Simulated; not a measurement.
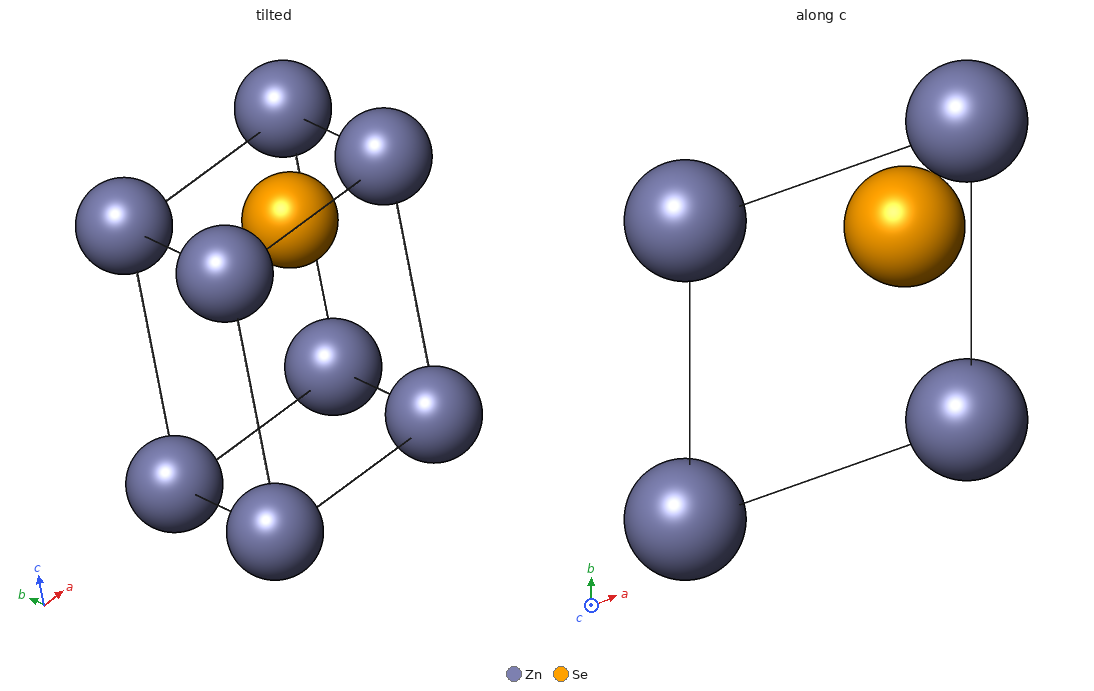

View slightly off an axis and along the c axis, drawn as a spheres-only model. The frame is the simulation cell; atoms at its boundary are shown with their periodic copies.

Input deck:
```yaml
crystal:
  lattice:
    - [0.0, 2.8329452336, 2.8329452336]
    - [2.8329452336, 0.0, 2.8329452336]
    - [2.8329452336, 2.8329452336, 0.0]
  atoms:
    - { symbol: Zn, position: [-0.0158845287, 0.0158845287, 0.0158845287] }
    - { symbol: Se, position: [0.7631507831, 0.7368492169, 0.7368492169] }
basis:
  ecutwfc: 500
kpoints:
  mp_grid: { grid: [8, 8, 8] }
hamiltonian:
  xc: r2scan
scf:
  occupations: { method: gaussian, width: 0.05 }
output:
  forces: true
  stress: true
  eigenvalues: true
  write_density: true
  write_potential: true
  elf: true
  volumetric_format: npy
```
Run as:
```sh
dft run input.yaml --threads 2 --pin off --max-ram 5120MiB --backend cpu --events-out ev --progress --plain --runs-dir out
```

Theory: DFT r2SCAN, scalar-relativistic, plane waves, PAW. Numerical settings: 500 eV cutoff, k-point mesh 8×8×8, Gaussian smearing of 0.05 eV, no spin polarisation.

Metal or not?

A semiconductor at this level, with a gap of 1.75 eV on the k-mesh (the true edges may lie between mesh points, so the gap can be somewhat smaller).

What pressure does the calculation give for this cell?

The computed pressure is 0.7 GPa (compressed: it would expand). The stress isn't hydrostatic: its largest component is 3.1 GPa in size.

The initial geometry was a structure as deposited in the Crystallography Open Database. The cell was then strained or its atoms displaced on purpose. An electronic-structure calculation with the program was run on it.

At this level of theory the run's own cell isn't at rest (force components up to 0.9 eV/Å), so its distances can differ from those at equilibrium, the more so the softer the solid.

Timing: the r2SCAN single point behind this (2 atoms in its input) took 5 s of wall time on 2 threads of Intel Xeon 6975P-C (Granite Rapids), with a peak memory of 0.6 GiB. The host was shared, so the time is rough. The program was a development build.
